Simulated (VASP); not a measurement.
# NaTl: 7 runs along one coordinate

System: NaTl (Fd-3m, 4 atoms in the cell).
Method: Kohn-Sham DFT of a periodic cell, PBE, VASP PAW PBE potentials, recommended, no spin polarisation (VASP 6.6.1).

The 7 runs differ only in the geometry, by an even scaling of the cell at fixed fractional positions. The structure derives from an entry of the Crystallography Open Database.

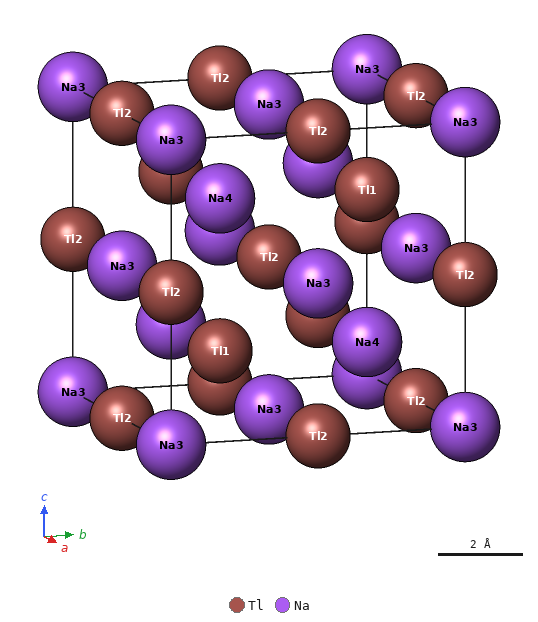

Figure 1. The structure of run 4 (spheres-only view of the cell 4 times as large as that of the calculation, set on its symmetry axes, seen slightly off an axis; atoms are numbered from 1 in the order of the input).

## INCAR of run 4
```
PREC = Accurate ; ENCUT = 520
EDIFF = 1E-7 ; ISMEAR = -1
SIGMA = 0.05 ; LREAL = F
LASPH = T ; NELM = 60
ALGO = Normal ; ISIF = 2
LWAVE = F ; LCHARG = T
GGA = PE ; LELF = T
LVHAR = T ; NBANDS = 28
```

## KPOINTS of run 4
```
regular mesh
0
Gamma
  6 6 6
```

## POSCAR of run 4
```
NaTl
1.0
    0.0000000000      3.7310000000      3.7310000000
    3.7310000000      0.0000000000      3.7310000000
    3.7310000000      3.7310000000      0.0000000000
Tl Na
2 2
Direct
    0.7500000000      0.7500000000      0.7500000000
    0.5000000000      0.5000000000      0.5000000000
    0.0000000000      0.0000000000      0.0000000000
    0.2500000000      0.2500000000      0.2500000000
```

Command:
```bash
cat potpaw_PBE.64/Tl_d/POTCAR potpaw_PBE.64/Na_pv/POTCAR > POTCAR
mpirun -np 1 vasp_std > vasp.out
```

Run 2 has the same physical settings and fractional positions; its lattice vectors (Å) are:
```
   0.000000    3.680575    3.680575
   3.680575    0.000000    3.680575
   3.680575    3.680575    0.000000
```

## Results, with one run withheld

```tsv
run	volume per atom (Å³)	free energy per atom, from the lowest run given (meV)	pressure (GPa)
1	24.410	39.84	3.87
2	24.930	?	?
3	25.449	19.08	2.48
4	25.968	11.84	1.90
5	26.488	6.36	1.38
6	27.007	2.48	0.92
7	27.527	0.00	0.51
```

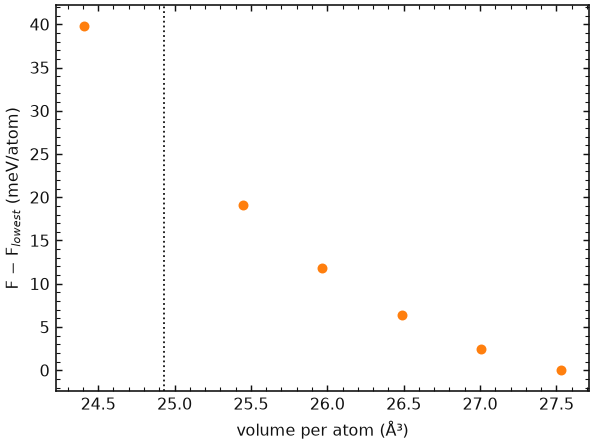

Figure 2. Free energy per atom of the runs given; the dotted line marks run 2.

What should run 2 give?

A cubic polynomial in V^(−2/3) (the Birch–Murnaghan form), fitted to the 6 runs given, misses them by under 0.01 meV per atom. With x = V^(−2/3) − 0.11363 Å⁻², it reads F = 10.205 + 3885.7 x + 3.3652e+05 x² + 1.9203e+06 x³ (meV per atom). At run 2 it gives 28.32 meV per atom, and the run itself gives 28.34. The slope of the fit gives a pressure −dF/dV of 3.19 GPa there, and the run prints 3.13 GPa. The two needn't agree exactly: the fit is approximate, and the printed stress carries an error of its own. The fit has no minimum inside this range.

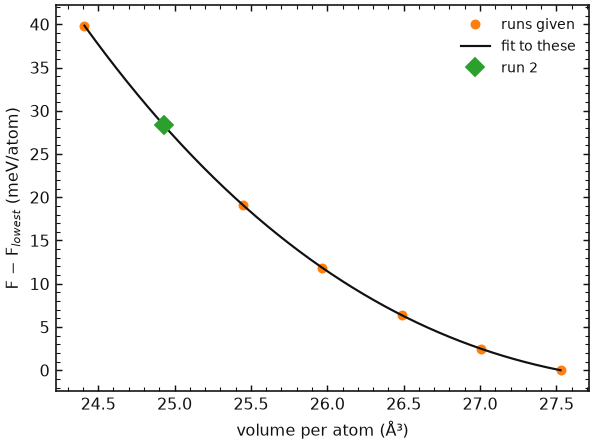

Figure 3. The fit and the withheld run.

## OSZICAR and lines of OUTCAR (run 2)
```
N       E                     dE             d eps       ncg     rms          rms(c)
DAV:   1     0.317189252282E+03    0.31719E+03   -0.21029E+04   904   0.154E+03
DAV:   2     0.976602209021E+01   -0.30742E+03   -0.29998E+03   904   0.397E+02
DAV:   3    -0.723068104233E+01   -0.16997E+02   -0.16791E+02  1012   0.967E+01
DAV:   4    -0.756434085989E+01   -0.33366E+00   -0.33250E+00  1016   0.132E+01
DAV:   5    -0.757297508300E+01   -0.86342E-02   -0.86340E-02  1068   0.212E+00    0.287E+00
DAV:   6    -0.746039215178E+01    0.11258E+00   -0.15041E-01   996   0.272E+00    0.194E+00
DAV:   7    -0.742246407701E+01    0.37928E-01   -0.70195E-02  1068   0.191E+00    0.871E-01
DAV:   8    -0.741997338752E+01    0.24907E-02   -0.10919E-02   972   0.551E-01    0.724E-02
DAV:   9    -0.741999228501E+01   -0.18897E-04   -0.47449E-04   944   0.126E-01    0.345E-02
DAV:  10    -0.742000408770E+01   -0.11803E-04   -0.27472E-05  1040   0.341E-02    0.644E-03
DAV:  11    -0.742000438906E+01   -0.30136E-06   -0.23488E-06  1084   0.140E-02    0.329E-03
DAV:  12    -0.742000462006E+01   -0.23100E-06   -0.31156E-07   924   0.371E-03    0.670E-04
DAV:  13    -0.742000479412E+01   -0.17406E-06   -0.41900E-08   476   0.120E-03    0.237E-04
DAV:  14    -0.742000480205E+01   -0.79272E-08   -0.40763E-09   460   0.545E-04
   1 F= -.74200048E+01 E0= -.74163682E+01  d E =-.727325E-02
[... from OUTCAR:]
  free energy    TOTEN  =        -7.42000480 eV
  energy without entropy =       -7.41273156  energy(sigma->0) =       -7.41636818
 E-fermi :   4.9287     XC(G=0):  -9.2644     alpha+bet :-10.2757
  free  energy   TOTEN  =        -7.4200048020 eV
  energy  without entropy=       -7.4127315557  energy(sigma->0) =       -7.41636818
```

Notes: Spin–orbit coupling is left out, which matters for Tl.

Wall time of the runs with 4 atoms in the input: PBE single point, 32 s; PBE equation of state (6 runs), 31 to 35 s each. They ran on one MPI rank of Intel Xeon Platinum 8488C (Sapphire Rapids). This isn't a like-for-like benchmark. The hosts were shared with other jobs, which can slow a run.
